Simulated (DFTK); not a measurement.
# MoS2 (P1) in DFTK: single point with PBE

Aim: the single point of MoS2 with PBE.

All numbers are computed with DFTK 0.8.2; they aren't measurements. Logs are shortened: lines on timing, memory, paths and dates and some standing lists are left out, and cuts for length are marked.

## 1. The cell of the first run

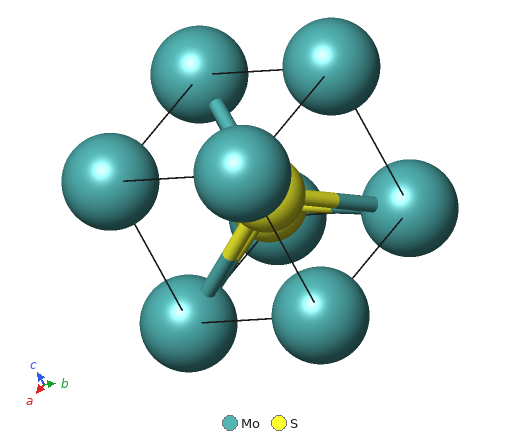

The structure, seen slightly off an axis (molybdenum teal, sulfur yellow).

## 2. Single point, PBE (atoms moved at random, drawn with an rms of 0.05 Å)

Input file run.jl:

```julia
using DFTK
using PseudoPotentialData
using Unitful, UnitfulAtomic
using LinearAlgebra, Printf
include("save.jl")
disable_threading()

# lattice vectors are the columns
lattice = austrip(1u"Å") * [          1.58          -1.58            0.0;
             0.9122134253   0.9122134253  -1.8244268506;
                     6.15           6.15           6.15]
symbols   = [:Mo, :S, :S]
positions = [[0.001086, -0.005346, 0.002286],
             [0.393819, 0.431755, 0.433589],
             [0.241998, 0.243943, 0.260312]]
pseudopotentials = PseudoFamily("dojo.nc.sr.pbe.v0_4_1.standard.upf")
elements = Dict(s => ElementPsp(s, pseudopotentials) for s in unique(symbols))
atoms    = [elements[s] for s in symbols]

build_model(lattice, positions; symmetries=true) =
    model_DFT(lattice, atoms, positions;
              functionals=PBE(),
              temperature=austrip(0.05u"eV"),
              smearing=Smearing.FermiDirac(),
              symmetries)
Ecut  = 40.0  # hartree
kgrid = [4, 4, 4]
tol   = 1e-6
to_GPa = ustrip(uconvert(u"GPa", 1u"hartree/bohr^3"))

model = build_model(lattice, positions)
basis = PlaneWaveBasis(model; Ecut, kgrid)
display(basis)
scfres = self_consistent_field(basis;
                               tol,
                               nbandsalg=AdaptiveBands(model; n_bands_converge=18))
display(scfres.energies)
@printf "Fermi level: %.6f eV\n" ustrip(auconvert(u"eV", something(scfres.εF, NaN)))
forces = compute_forces_cart(scfres)
println("Forces (eV/Å)")
for (s, f) in zip(symbols, forces)
    @printf "%-3s %12.6f %12.6f %12.6f\n" s ustrip.(auconvert.(u"eV/Å", f))...
end
stress = compute_stresses_cart(scfres)
println("Stress (GPa)")
display(round.(stress * to_GPa; digits=4))
println("Levels at the first k-point (eV): ", round.(ustrip.(auconvert.(u"eV", scfres.eigenvalues[1][1:scfres.n_bands_converge])); digits=4))
save_scf!(scfres; forces, stress)
```

Potentials or basis: dojo.nc.sr.pbe.v0_4_1.standard.upf (PBE).

The run is started by

```console
> julia --threads=1 run.jl  # save.jl only writes the numbers to a file and isn't shown; printed stress counts tension as positive; times include loading and compiling
```

Standard output:

```text
PlaneWaveBasis discretization:

    Ecut                 : 40.0 Ha
    fft_size             : (72, 72, 72), 373248 total points
    kgrid                : MonkhorstPack([4, 4, 4])
    num.   red. kpoints  : 64
    num. irred. kpoints  : 64

    Discretized Model(gga_x_pbe+gga_c_pbe, 3D):
        lattice (in Bohr)    : [2.98577   , -2.98577  , 0         ]
                               [1.72383   , 1.72383   , -3.44767  ]
                               [11.6218   , 11.6218   , 11.6218   ]
        unit cell volume     : 358.9 Bohr³

        atoms                : MoS₂
        pseudopot. family    : PseudoFamily("dojo.nc.sr.pbe.v0_4_1.standard.upf")

        num. electrons       : 26
        spin polarization    : none
        temperature          : 0.0018375 Ha
        smearing             : DFTK.Smearing.FermiDirac()

        terms                : Kinetic()
                               AtomicLocal()
                               AtomicNonlocal()
                               Ewald(nothing)
                               PspCorrection()
                               Hartree()
                               Xc(gga_x_pbe, gga_c_pbe)
                               Entropy()
n     Energy            log10(ΔE)   log10(Δρ)   Diag   Δtime
---   ---------------   ---------   ---------   ----   ------
  1   -92.23093354846                   -0.55    6.7     100s
  2   -92.43289102426       -0.69       -1.02    2.1    55.4s
  3   -92.44742326668       -1.84       -1.42    3.6    67.2s
  4   -92.44830808515       -3.05       -2.05    1.6    47.8s
  5   -92.44838595032       -4.11       -2.53    2.6    56.6s
  6   -92.44839343466       -5.13       -3.40    2.2    56.1s
  7   -92.44839377219       -6.47       -3.79    3.6    67.3s
  8   -92.44839377865       -8.19       -4.32    1.9    48.4s
  9   -92.44839378176       -8.51       -4.95    3.0    56.6s
 10   -92.44839378193       -9.79       -5.31    2.5    60.2s
 11   -92.44839378195      -10.55       -5.97    2.0    51.6s
 12   -92.44839378196      -11.83       -6.35    3.4    63.8s
Energy breakdown (in Ha):
    Kinetic             30.0036057
    AtomicLocal         -85.9960758
    AtomicNonlocal      11.6184523
    Ewald               -60.4478179
    PspCorrection       2.4625843
    Hartree             26.5987229
    Xc                  -16.6878651
    Entropy             -0.0000000

    total               -92.448393781956
Fermi level: 9.072129 eV
Forces (eV/Å)
Mo     -0.792855    -0.520662     0.763689
S       0.621248     0.258334    -0.612168
S       0.171533     0.262282    -0.151552
Stress (GPa)
3×3 StaticArraysCore.SMatrix{3, 3, Float64, 9} with indices SOneTo(3)×SOneTo(3):
 -1.6379   0.6688  -2.076
  0.6688  -2.5789  -0.0142
 -2.076   -0.0142  -0.8373
Levels at the first k-point (eV): [-52.9681, -27.1197, -26.8933, -26.8787, -6.4289, -4.7849, 1.6573, 5.2931, 5.3987, 6.2325, 6.6547, 7.1956, 7.4852, 10.3341, 10.7753, 10.9243, 11.0761, 14.1798]
```

It took 18 min on 1 thread of Intel Xeon Platinum 8259CL at 2.50GHz (Skylake/Cascade Lake), shared host; peak memory 3.2 GiB.

What came out:

```
Free energy            : -2515.6490 eV
Pressure               : 1.7 GPa
Largest force          : 1.218 eV/Å
Band gap on the k mesh : 1.19 eV, indirect (least direct gap 1.91 eV)
```

Forces on the atoms (eV/Å):
```
Mo  -0.793 -0.521  0.764
S    0.621  0.258 -0.612
S    0.172  0.262 -0.152
```

Stress tensor (GPa, compression positive):
```
 1.64 -0.67  2.08
-0.67  2.58  0.01
 2.08  0.01  0.84
```

Levels at points of the mesh, in eV from the valence-band top:
```tsv
k point	band 9	band 10	band 11	band 12	band 13	band 14	band 15	band 16	band 17	band 18
(0.00, 0.00, 0.00)	-3.13	-2.30	-1.88	-1.34	-1.05	1.80	2.24	2.39	2.54	5.65
(-0.50, 0.00, 0.00)	-4.96	-3.92	-2.20	-1.49	-1.35	1.74	2.07	3.36	3.44	5.13
(0.00, -0.50, 0.00)	-4.86	-3.79	-2.43	-1.62	-1.26	1.68	2.08	3.20	3.68	5.41
(-0.50, -0.50, 0.00)	-4.57	-3.70	-2.99	-1.71	-1.21	1.64	2.19	3.06	3.86	6.11
(0.00, 0.00, -0.50)	-4.86	-3.77	-2.40	-1.62	-1.28	1.68	2.08	3.22	3.69	5.35
(-0.50, 0.00, -0.50)	-4.58	-3.71	-2.96	-1.71	-1.20	1.64	2.19	3.07	3.88	6.04
(0.00, -0.50, -0.50)	-4.64	-3.83	-2.90	-1.71	-1.13	1.69	2.18	2.86	3.91	6.01
(-0.50, -0.50, -0.50)	-3.24	-3.15	-2.27	-1.83	0.00	1.91	2.16	2.38	2.46	5.78
```

Caveat: the k mesh is coarse (spacing up to 0.58 Å⁻¹), so the values aren't converged. A k mesh can miss the band edges.
